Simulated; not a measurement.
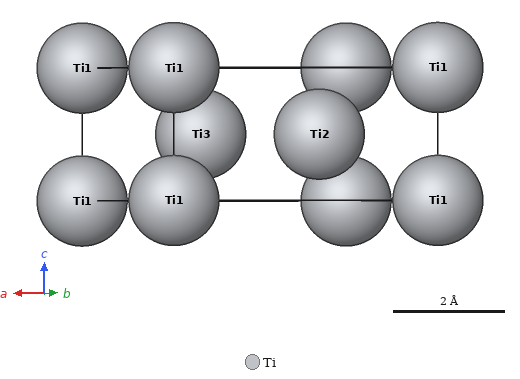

Figure 1. The structure (spheres-only view of the cell of the calculation, seen at an oblique angle; atoms are numbered from 1 in the order of the input). An atom can appear more than once, as a periodic image.

## Run report: Ti, single-point calculation

- system: Ti (P6/mmm, 3 atoms in the cell)
- method: DFT PBEsol, scalar-relativistic, plane waves, PAW, no spin polarisation

The structure derives from a Materials Project entry. It belongs to a series of runs on one base structure; here: ratio of the length along z to the lengths across it x 0.8, volume and fractional coordinates fixed. Figures and captions count atoms from 1; the log counts them from 0 in places.

### Input file
```yaml
crystal:
  lattice:
    - [4.863948761, 0.0, 0.0]
    - [-2.4319743805, 4.2123031897, 0.0]
    - [0.0, 0.0, 2.4119272509]
  atoms:
    - { symbol: Ti, position: [0.0, 0.0, 0.0] }
    - { symbol: Ti, position: [0.3333333333, 0.6666666667, 0.5] }
    - { symbol: Ti, position: [0.6666666667, 0.3333333333, 0.5] }
basis:
  ecutwfc: 420
kpoints:
  mp_grid: { grid: [12, 12, 18] }
hamiltonian:
  xc: pbesol
scf:
  occupations: { method: gaussian, width: 0.15 }
output:
  forces: true
  stress: true
  eigenvalues: true
  write_density: true
  write_potential: true
  elf: true
  volumetric_format: npy
```

Launched with:
```bash
dft run input.yaml --threads 1 --pin off --max-ram 2560MiB --backend cpu --events-out ev --progress --plain --runs-dir out
```

### What the program printed
```
Engine: dft, x86_64-unknown-linux-gnu
Pseudopotentials: kind: paw
Pseudopotential: Ti, paw, valence charge 12, recommended cutoff 420 eV (normal), Ti.paw
Functional definition: PBEsol
  exchange = pbesol_x
  correlation = pbesol_c
Crystal: 3 atoms, lattice volume = 49.417 Å³
Basis set: ecut = 420 eV, 963 PW (Γ), exchange–correlation on 72×72×36 points (8 copies of the dense FFT grid, shifted against one another)
Bands: 22, of which v1, the nominal top of the filled ones, is band 18 counted from 1 (17 counted from 0)
Symmetry: 24 space group operations
Space group: P6/mmm (ITA 191), of the structure as read, at distance tolerance 3.7e-5 Å
k-points: 190 of 2592
Non-local potential: Ti, projectors of the file, l = 0: 3, l = 1: 2, l = 2: 3, l = 3: 1
PAW form: soft (Blöchl's): semilocal exchange-correlation on the pseudo side does not see the compensation charge
PAW frozen core: Ti, regenerated for the run's functional, and the local potential with it (the file was generated under x = pbe(κ = 0.804, μ = 0.2195149727645171), c = pbe(β = 0.06672455060314922))
PAW one-centre angular grid: Ti, 590 points (default); XC on 64 Gauss nodes
Initial density: superposition of atomic densities (neutral atoms: chi_scale 0, normalization atom), corrected by the library's trained network
Initial wavefunctions: pseudopotential atomic-orbital guess
Functional: x = pbesol(κ = 0.804, μ = 0.12345679012345678), c = pbesol(β = 0.046)
SCF iter   1: F=—  HF=-7421.372884 eV  |F-HF|=—  |Δ(HF+E_count)|=         —  Δρ=1.28e-2  dr2=6.80e-2  ethr=1.77e-3  ⟨swp⟩=3.8  Hψ=14478  notcnv=0
preconditioner: auto → Kerker (q_TF=auto, 2.588 Å⁻¹)  [metal: Δε(μ)=0.002 eV  Ē_g=2.637 eV  σ=0.150 eV  W_gap=0.01  n_scr=12 (ndim 8)  ℏωp=18.3 eV  f_vac=0.000  D(μ)=3.54/eV (n_scr^D=32)]
SCF iter   2: F=—  HF=-7421.356019 eV  |F-HF|=—  |Δ(HF+E_count)|=   1.69e-2  Δρ=5.45e-3  dr2=1.25e-2  ethr=1.89e-4  ⟨swp⟩=2.5  Hψ=7047  notcnv=0
SCF iter   3: F=—  HF=-7421.353125 eV  |F-HF|=—  |Δ(HF+E_count)|=   2.89e-3  Δρ=9.67e-4  dr2=2.78e-4  ethr=3.46e-5  ⟨swp⟩=2.0  Hψ=5261  notcnv=0
SCF iter   4: F=—  HF=-7421.353153 eV  |F-HF|=—  |Δ(HF+E_count)|=   2.82e-5  Δρ=1.74e-4  dr2=1.18e-5  ethr=7.73e-7  ⟨swp⟩=2.2  Hψ=5633  notcnv=0
SCF iter   5: F=—  HF=-7421.353138 eV  |F-HF|=—  |Δ(HF+E_count)|=   1.46e-5  Δρ=3.19e-5  dr2=3.39e-7  ethr=3.28e-8  ⟨swp⟩=1.2  Hψ=4479  notcnv=0
SCF iter   6: F=-7421.353138 eV  HF=-7421.353138 eV  |F-HF|=5.60e-9  |Δ(HF+E_count)|=   1.38e-8  Δρ=7.14e-6  dr2=1.82e-8  ethr=2.78e-10  ⟨swp⟩=8.0  Hψ=25717  notcnv=0
SCF 1 converged in 6 iterations: F = -7421.353138 eV  dr2 = 1.82e-8
  greatest PAW one-centre occupation: 0.999 electrons in one spin orbital (limit 2), on the Ti atom at site 0 (counted from 0), in its partial waves of l = 0
SCF converged after 6 iterations
Free energy (F): -7421.353138 eV
Harris-Foulkes:  -7421.353138 eV  (|F-HF|=5.60e-9)
Internal energy: -7421.313223 eV  (E = F + TS)
E sigma→0 (E₀):  -7421.333181 eV
Entropy (-TS):   -0.039915 eV (-13.305 meV/atom)
Fermi energy:    13.777314 eV
--- Per-component energies (eV) ---
  E_band       = -442.270858
  E_kinetic    = 822.951267
  E_local      = -2408.824470  (includes V_loc(G=0)·N_el)
  E_nonlocal   = 30.522911
  E_hartree    = 997.039380
  E_xc         = -291.343759
  E_vxc        = -366.203150  (∫ρ·V_xc dr)
  E_paw        = -3069.504703  (= ΣΔE_a)
  E_vpaw       = -514.800818  (= ΣTr[D̂ρ^β])
  E_aug_tail   = 0.000382  (compensation charges beyond the density's cutoff)
  E_ewald      = -3502.572384
  E_core_change = 0.418153  (= ΣΔE_core)
  E_smearing   = -0.039915  (= −TS)
  E_closure    = 0.000000  (closes the sum)
  Σ components = -7421.353138   (vs F -7421.353138, Δ=0.00e0)
--- Forces (eV/Å), atoms counted from 1 ---
  atom   1  Ti     0.00000000     0.00000000     0.00000000
  atom   2  Ti    -0.00000000     0.00000000     0.00000000
  atom   3  Ti     0.00000000    -0.00000000     0.00000000
  max |Σ_I F_I| component: 9.25e-18 eV/Å
--- Stress (GPa, compression-positive) ---
       -2.053953       0.000000       0.000000
        0.000000      -2.053953       0.000000
        0.000000       0.000000       6.075768
  P = ⅓ Tr σ = 0.6560 GPa (6.560 kbar)
--- Band table (eV; the first three rows and the last of 190) ---
  k-point 0: bands = ["-42.4829", "-42.3698", "-42.3111", "-18.9336", "-18.9336", "-18.8245", "-18.8245", "-18.4549", "-18.4549", "-17.9272", "-17.8685", "-17.7257", "7.8722", "11.9530", "12.7500", "12.8777", "12.8777", "12.8804", "12.8804", "13.2879", "14.9198", "14.9198"]
  k-point 1: bands = ["-42.4735", "-42.3611", "-42.3026", "-18.9263", "-18.9263", "-18.8155", "-18.8155", "-18.4511", "-18.4511", "-17.9826", "-17.9218", "-17.7807", "7.9695", "12.0856", "12.8656", "12.8656", "12.8773", "12.8773", "12.9112", "13.4184", "14.9406", "14.9406"]
  k-point 2: bands = ["-42.4463", "-42.3357", "-42.2781", "-18.9053", "-18.9053", "-18.7895", "-18.7895", "-18.4405", "-18.4405", "-18.1406", "-18.0740", "-17.9374", "8.2532", "12.4636", "12.8205", "12.8205", "12.8632", "12.8632", "13.3825", "13.8057", "14.9991", "14.9991"]
  k-point 189: bands = ["-42.1140", "-42.1140", "-42.0231", "-19.5857", "-19.5857", "-19.4444", "-18.6995", "-18.5363", "-18.5363", "-18.4576", "-18.4576", "-18.3440", "11.1140", "12.3617", "12.3617", "12.5596", "12.5596", "14.0726", "14.7567", "15.0469", "15.0469", "15.4766"]
```

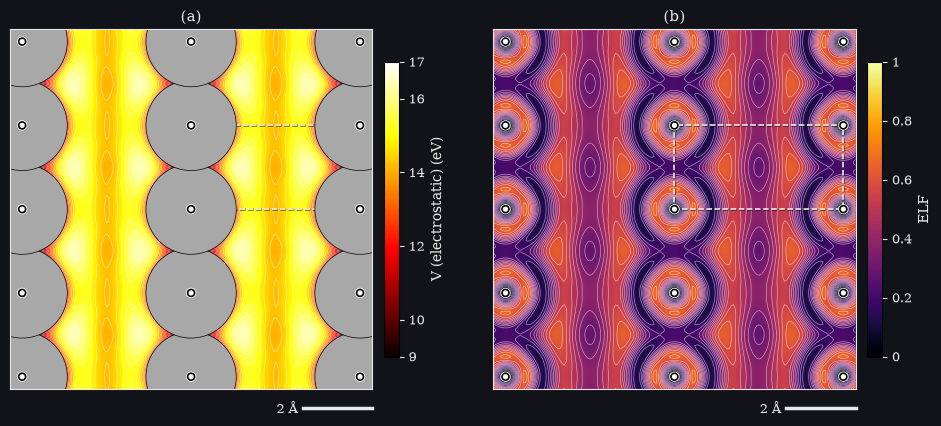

Figure 2. (a) electrostatic potential (local pseudopotential plus Hartree) felt by an electron; (b) ELF on the (100) plane of the conventional cell. Circles mark the nuclei in the plane (Ti). Grey discs, where drawn, cover atomic cores. The section cuts through Ti sites. Ti–Ti (2.41 Å): the ELF is about 0.20 at the midpoint (no localised pair between them). The strong features right at Ti lie inside the PAW spheres (semicore, d or f shells) and say nothing about bonding. Outside the cores the potential energy rises away from the atoms and is highest about 1.7 Å from the nearest atoms; outside the discs it spans about 7 eV, and its zero is arbitrary. In a PAW calculation such maps are meaningful between the atoms, not at the nuclei.

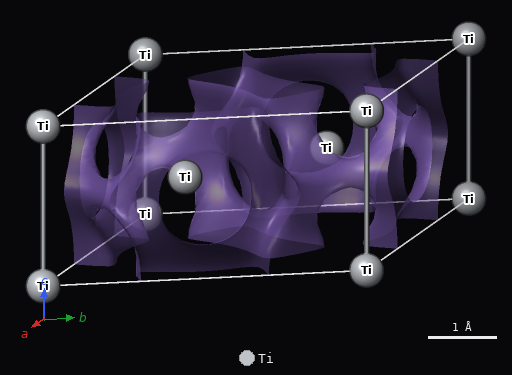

Figure 3. Isosurface of the ELF at 0.45 (purple), seen slightly off an axis. Core shells and regions of very low density are left out. Sticks mark near contacts. The outline is the cell set on symmetry axes. Values along some short contacts: Ti–Ti (2.41 Å): the ELF is about 0.15 at the midpoint (no shared electron pair).

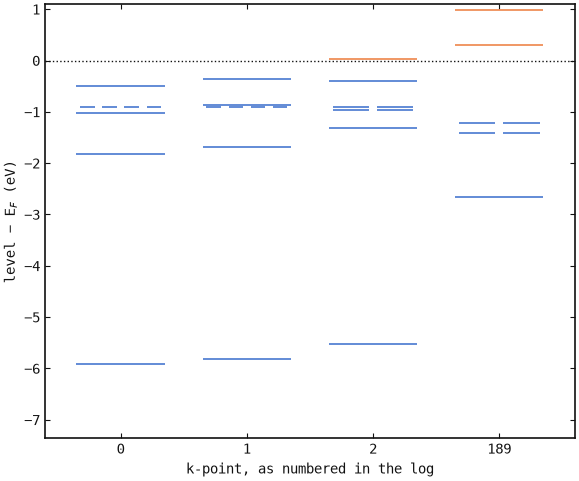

Figure 4. Kohn–Sham levels near the Fermi level (dotted) at the few k-points that the log prints; levels within 0.02 eV of each other stand side by side. The system is metallic on the full mesh.

### Results in brief

| quantity | value |
| --- | --- |
| outcome | converged |
| space group (tolerance 0.01 Å) | P6/mmm (191) |
| electrons treated | 36 |
| free energy | −7421.3531 eV |
| Fermi energy | 13.777 eV |
| gap on the k-point mesh | none (metallic) |
| pressure | 0.66 GPa |
| largest force (length of the vector) | under 0.001 eV/Å |
| hardware | 1 thread of Intel Xeon (Sapphire Rapids), 32 GiB of memory available, shared host |
| wall time | 8.7 s |
| peak memory | 0.48 GiB |
